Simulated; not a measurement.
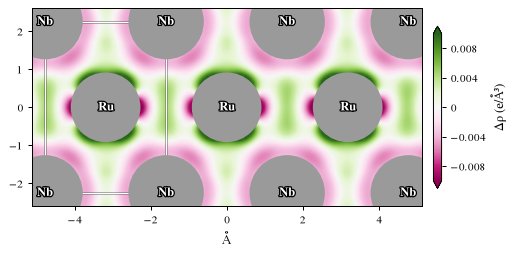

NbRu: difference of two self-consistent densities at the same geometry, ρ(r2SCAN) − ρ(PBE), on the (11̄0) plane of the conventional cell. Grey discs cover the cores, where the PAW densities can't be compared. Cores are masked to 1.0 Å (Nb) and 0.9 Å (Ru).

Space group Pm-3m.

Both runs: unnamed code, scalar-relativistic, plane waves and PAW, same cutoff, k-points and PAW files (made with PBE).

### How does the change of level move the electrons?

Against PBE, and outside the masked cores, the largest gain lies at the edge of the masked core of Ru, and the largest loss lies at the edge of the masked core of Ru. Bader charges are Nb +1.03 and Ru −1.03 e with PBE and Nb +1.13 and Ru −1.13 e with r2SCAN. Among metals such charges hang on how the charge between the atoms is shared out. At this volume the pressure is −2 GPa with PBE and −6 GPa with r2SCAN.

Of two timed runs behind this (inputs of 2 atoms), the shorter took 22 s of wall time and the longer 23 s, on one thread of Arm Neoverse N1. The hosts were shared, and the program was a development build.
